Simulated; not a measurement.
Take the following structure.

```xyz
4
Lattice="4.0415 0.0000 0.0000 0.0000 4.0415 0.0000 0.0000 0.0000 4.0415" Properties=species:S:1:pos:R:3 pbc="T T T"
Al    0.0000    0.0000    0.0000
Al    0.0000    2.0207    2.0207
Al    2.0207    0.0000    2.0207
Al    2.0207    2.0207    0.0000
```

Work out the structure from the coordinates.

The element is aluminium. Space group: Fm-3m (No. 225). Lattice: face-centred cubic. It belongs to the family called face-centred cubic (Cu type). The cell holds four atoms. Al is coordinated by twelve Al in a cuboctahedral arrangement at 2.86 Å. The bonds build a three-dimensional framework.

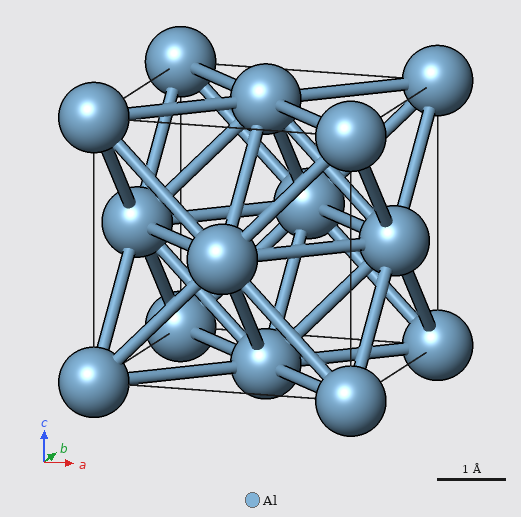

Shown here is a ball-and-stick view of the crystal, taken slightly off an axis. The conventional unit cell is drawn as a box.

The structure comes from a structure based on an entry of the Crystallography Open Database. Earlier steps of the study, as a rule a relaxation of our own, may have changed the cell and positions, so they can lie some per cent off the listed ones. The program was used for an electronic-structure calculation on it.

A run of the PBE single point behind this (22 atoms in its input) needed 26 s (wall time) on 4 threads of Arm Neoverse V1, with a peak memory of 1.5 GiB. Launch command: `dft run input.yaml --threads 4 --pin off --max-ram 12288MiB --backend cpu --events-out ev --progress --plain --runs-dir out`. The host was shared, so the time is rough. The program was a development build.
